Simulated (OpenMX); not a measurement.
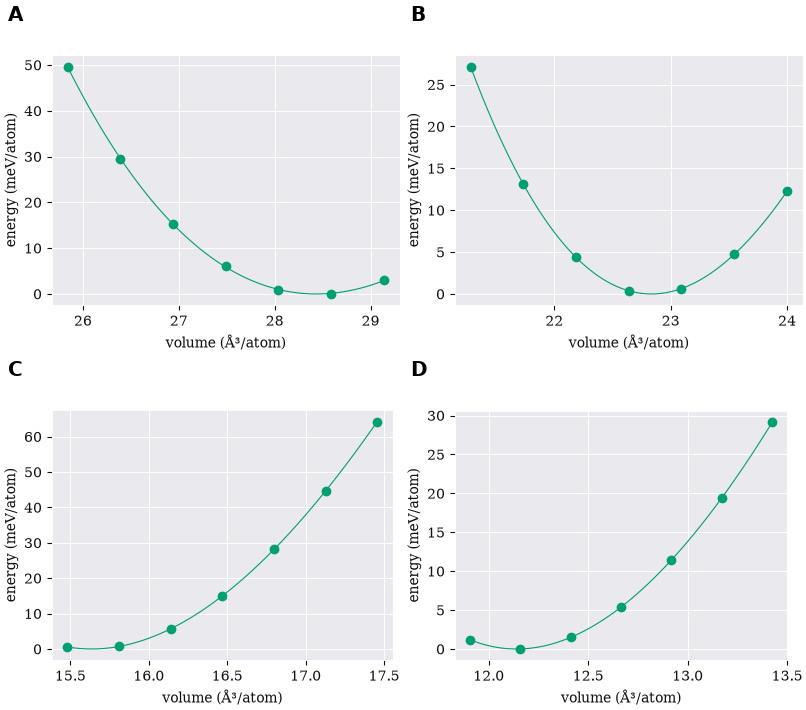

Each panel shows the energy against volume for one of these solids: CdO, P6_3mc (No. 186); Ge, Fd-3m (No. 227); InAs, F-43m (No. 216); KMgF₃, Pm-3m (No. 221).

Method: DFT in numerical atomic orbitals with pseudopotentials, no spin polarisation; energies at scaled volumes of the given cell, shape and fractions fixed, counted from the fit's minimum, third-order Birch-Murnaghan fit (OpenMX 3.8.5). Level: LDA.

Which panel belongs to which solid?

A is InAs (energy from 0.01 meV/atom to 49.65 meV/atom, V0 28.43 Å³/atom, B0 56.2 GPa); B is Ge (energy from 0.40 meV/atom to 27.15 meV/atom, V0 22.83 Å³/atom, B0 72.4 GPa); C is CdO (energy from 0.58 meV/atom to 64.24 meV/atom, V0 15.63 Å³/atom, B0 119 GPa); D is KMgF₃ (energy from 0.01 meV/atom to 29.15 meV/atom, V0 12.14 Å³/atom, B0 81.9 GPa).

For CdO, limits of the calculation: the atomic fractions, and in a volume scan the shape, are frozen while scaling, which makes layered, chain and framework solids too stiff.

For InAs, limits of the calculation: few d functions beyond semicore.

Cost: 28 of the runs behind this (LDA single point; inputs of 2 to 5 atoms) took 49 s to 5.4 min of wall time each (median 2.7 min), on one thread of various Arm Neoverse and Intel Xeon processors. Launch command of the longest: `openmx CdO.dat -nt 1 > CdO.std`. The hosts were shared with other jobs.
